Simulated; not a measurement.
System: Sc₂Si₂O₇, space group C2/m (No. 12).

Input file:
```
crystal:
  lattice:
    - [3.2396873995, -4.2442565915, 0.0120593367]
    - [3.2396873995, 4.2442565915, 0.0120593367]
    - [-1.0465645172, 0.0, 4.5774357799]
  atoms:
    - { symbol: Sc, position: [0.6904604017, 0.3095395983, 0.5] }
    - { symbol: Sc, position: [0.3095395983, 0.6904604017, 0.5] }
    - { symbol: Si, position: [0.2261017487, 0.2261017487, 0.9072873526] }
    - { symbol: Si, position: [0.7738982513, 0.7738982513, 0.0927126474] }
    - { symbol: O, position: [0.0, 0.0, 0.0] }
    - { symbol: O, position: [0.3969044675, 0.3969044675, 0.221422843] }
    - { symbol: O, position: [0.6030955325, 0.6030955325, 0.778577157] }
    - { symbol: O, position: [0.0775994891, 0.3952674112, 0.7118873228] }
    - { symbol: O, position: [0.6047325888, 0.9224005109, 0.2881126772] }
    - { symbol: O, position: [0.9224005109, 0.6047325888, 0.2881126772] }
    - { symbol: O, position: [0.3952674112, 0.0775994891, 0.7118873228] }
kpoints:
  mp_grid: { grid: [4, 4, 6] }
hamiltonian:
  xc: pbesol
scf:
  occupations: { method: fixed }
phonons:
  method: dfpt
  dielectric: true
  qpoints: [[0, 0, 0]]
  rigid_motions: translations
```

Launched with:
```bash
dft run input.yaml --threads 4 --pin off --max-ram 7372MiB --backend cpu --events-out ev --progress --plain --runs-dir out
```

How it was computed, with an electronic-structure code: perturbation theory at the zone centre of a relaxed insulator, optical modes (intensities summed over a level), dielectric tensors and Born charges, a negative frequency is imaginary, spin-unpolarised plane waves. Level: PBEsol.

periodic directions 3; potentials PAW; wave cutoff 420 eV; k mesh 4×4×6.

Predict the infrared spectrum of the zone-centre phonons.

The strongest infrared line is at 865.7 cm⁻¹, followed by 859.1 (82 % of it), 477.2 (72 % of it) and 361.3 (55 % of it).

```
frequency (cm⁻¹)  infrared ((debye/Å)²/amu)
           136.4                      0.553
           155.7                      0.873
           179.1                          0
           193.2                          0
           238.8                        1.6
           241.8                          0
           260.0                       9.73
           269.0                          0
           305.3                       26.2
           332.3                          0
           347.6                       11.8
           361.3                       30.1
           370.1                          0
           381.4                          0
           417.1                          0
           433.2                          0
           467.2                       3.39
           477.2                       39.5
           483.6                      0.448
           486.4                          0
           523.6                          0
           569.0                       3.94
           661.5                          0
           818.6                       8.93
           859.1                       45.1
           865.7                       54.9
           904.3                          0
           905.1                          0
           913.8                          0
          1128.2                       24.6
```

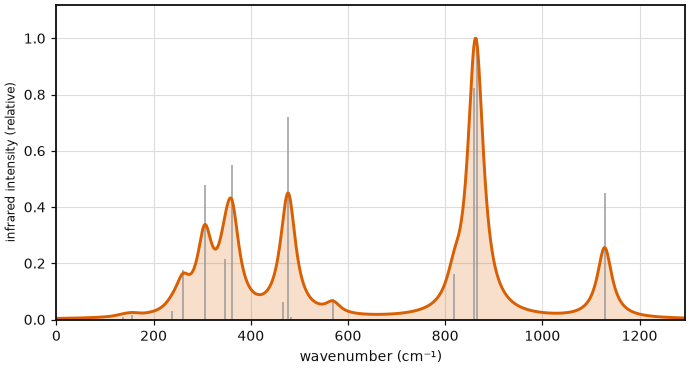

Lines are broadened by Lorentzians of 37 cm⁻¹ full width; the spectrum is scaled to its strongest line. These are zero-field (TO) frequencies; inactive modes don't show.

Run time: the PBEsol phonon run behind this took 4.3 min of wall time on 4 threads of Arm Neoverse V1, with a peak memory of 1.7 GiB. The host was shared, so the time is rough. The program was a development build.
